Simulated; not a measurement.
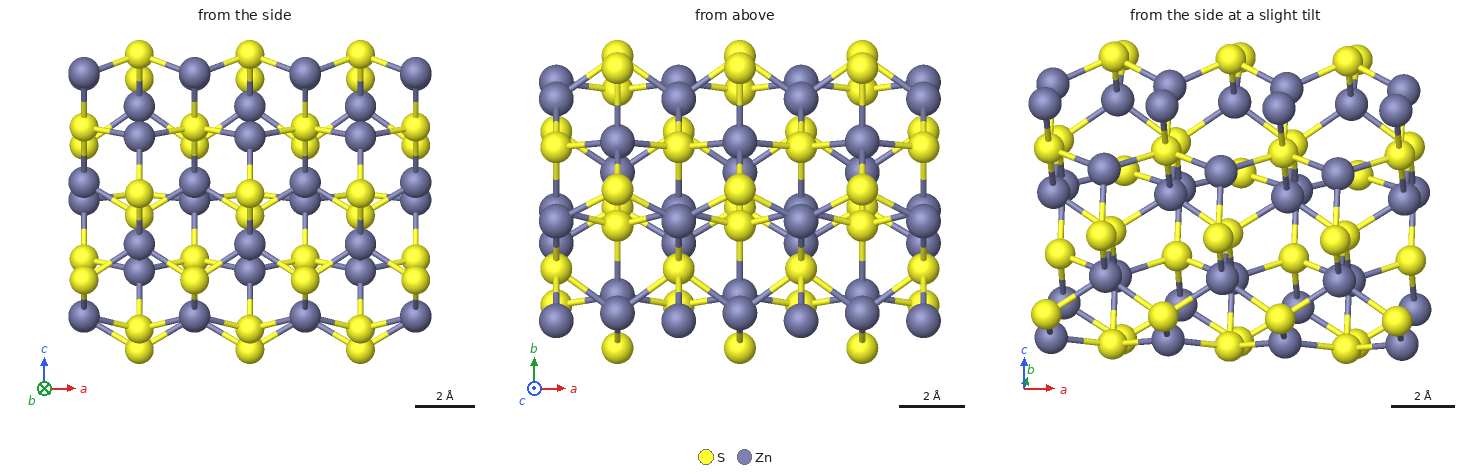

A ball-and-stick picture of a periodic slab, seen from the side, from above and from the side at a slight tilt. The surface normal points up in side views; the vacuum is left out. 3×1 cells are drawn in the plane, with atoms at the edges repeated.

The cell holds 10 Zn, 10 S. The slab was cut from bulk ZnS (P6_3mc).

Question: Which elements lie outermost on each side?

Answer: The top face ends in S, the bottom face in S.

Question: Read the thickness off the scale bar.

Answer: About 10 Å from the lowest to the highest atom.

Question: On which plane does the slab lie?

Answer: (1 0 2).

Theory: DFT PBEsol, scalar-relativistic, plane waves, PAW. Numerical settings: an energy cutoff of 420 eV, Brillouin-zone sampling on a 7×3×1 mesh, Gaussian smearing of 0.05 eV, no spin polarisation.

Question: What work functions does the calculation give?

Answer: 4.09 eV at the top and 6.39 eV at the bottom.

The structure was taken from a structure based on an entry of the Crystallography Open Database, from which, or from its relaxed cell, a slab was cut. The atoms were relaxed in a fixed cell with the program, DFT PBEsol, scalar-relativistic, plane waves, PAW.

The PBEsol relaxation behind this (20 atoms in its input) took 24 min of wall time on 2 threads of Arm Neoverse V1, with a peak memory of 1.7 GiB. Command: `dft run input.yaml --threads 2 --pin off --max-ram 5120MiB --backend cpu --events-out ev --progress --plain --runs-dir out`. The host was shared with other jobs. The program was a development build.
